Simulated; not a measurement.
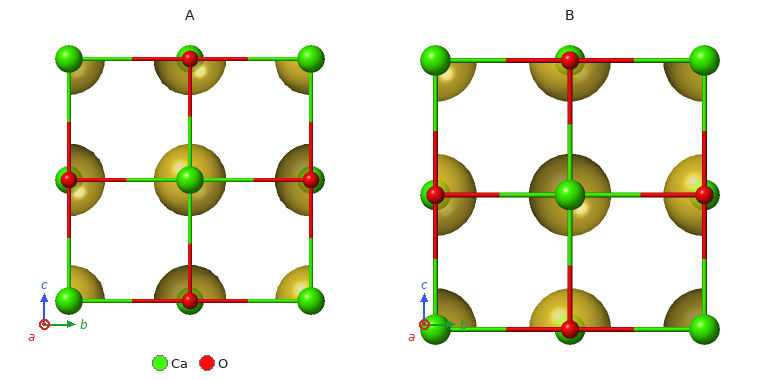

CaO: densities of the states in two energy windows, as isosurfaces (each at a level of its own) in the conventional cell.

Space group Fm-3m.

Method: DFT r2SCAN, scalar-relativistic, plane waves, PAW.

The plotted fields are those of the smooth pseudo-waves, so they aren't physical inside the PAW spheres.

Match the panels to the energy ranges (zero at the valence-band maximum): −20.2 to −18.9 eV and −16.5 to −15.2 eV.

Panel A: −16.5 to −15.2 eV, a separate group of bands (semicore or deep states), mainly O 2s (85 %) and Ca 3p (10 %).
Panel B: −20.2 to −18.9 eV, a separate group of bands (semicore or deep states), mainly Ca 3p (95 %).
The characters are Löwdin shares on a minimal set of atomic orbitals.

The run took 2.9 s on 1 thread of Arm Neoverse V2 (shared host), peak memory 0.34 GiB.
